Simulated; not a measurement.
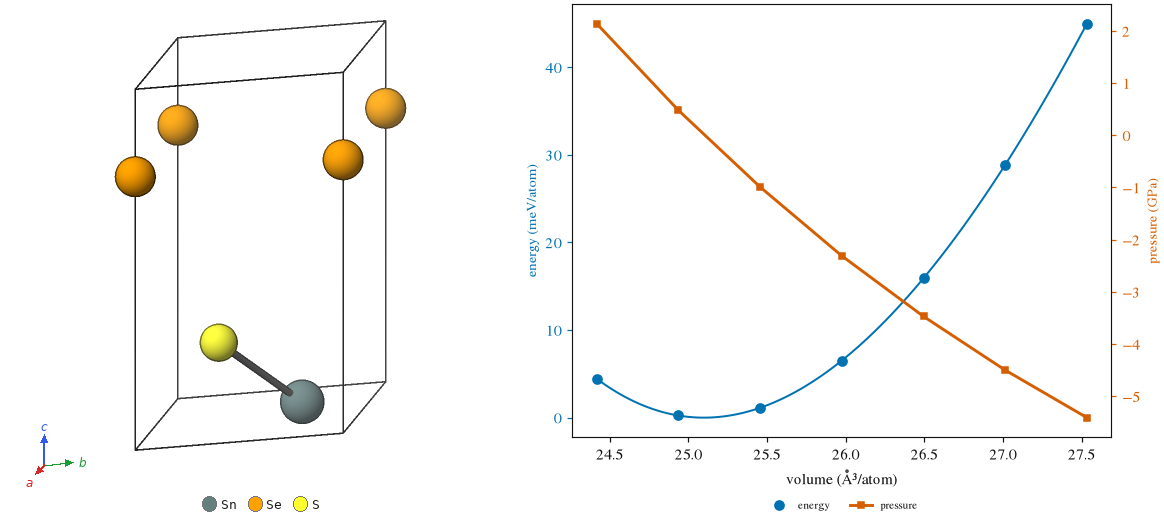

The picture above shows the energy and pressure against volume for SnSeS, space group P3m1 (No. 156). The conventional cell is drawn beside the plot.

Cell as given: a = 3.760 Å, b = 3.760 Å, c = 6.364 Å, α = 90.00°, β = 90.00°, γ = 120.00°; 3 atoms.

Method: plane-wave DFT, no spin polarisation; energies at scaled volumes of the given cell, shape and fractions fixed, counted from the fit's minimum, third-order Birch-Murnaghan fit. Level: LDA.

k mesh 8×8×4; occupations Fermi–Dirac; smearing width 0.05 eV; potentials built-in PAW; wave cutoff 420 eV; density cutoff 1680 eV.

**Give the fitted equation-of-state parameters.**

A third-order Birch–Murnaghan fit gives V0 = 25.10 Å³/atom, B0 = 72.9 GPa and B′ = 4.8.

**How does the pressure vary with volume?**

It falls from 2.14 GPa at volume 24.42 Å³/atom to −5.41 GPa at 27.53 Å³/atom, and changes sign near 25.11 Å³/atom.

Limits of the calculation: the atomic fractions, and in a volume scan the shape, are frozen while scaling, which makes layered, chain and framework solids too stiff.

The computed values:

| volume (Å³/atom) | energy (meV/atom) | pressure (GPa) |
| --- | --- | --- |
| 24.42 | 4.44 | 2.14 |
| 24.94 | 0.25 | 0.48 |
| 25.46 | 1.12 | −0.99 |
| 25.98 | 6.51 | −2.31 |
| 26.50 | 15.91 | −3.47 |
| 27.01 | 28.87 | −4.50 |
| 27.53 | 44.97 | −5.41 |

Cost: a run of the LDA equation of state behind this (3 atoms in its input) took 26 s (wall time) on one thread of Intel Xeon at 2.3 GHz. The host was shared with other jobs. The program was a development build.
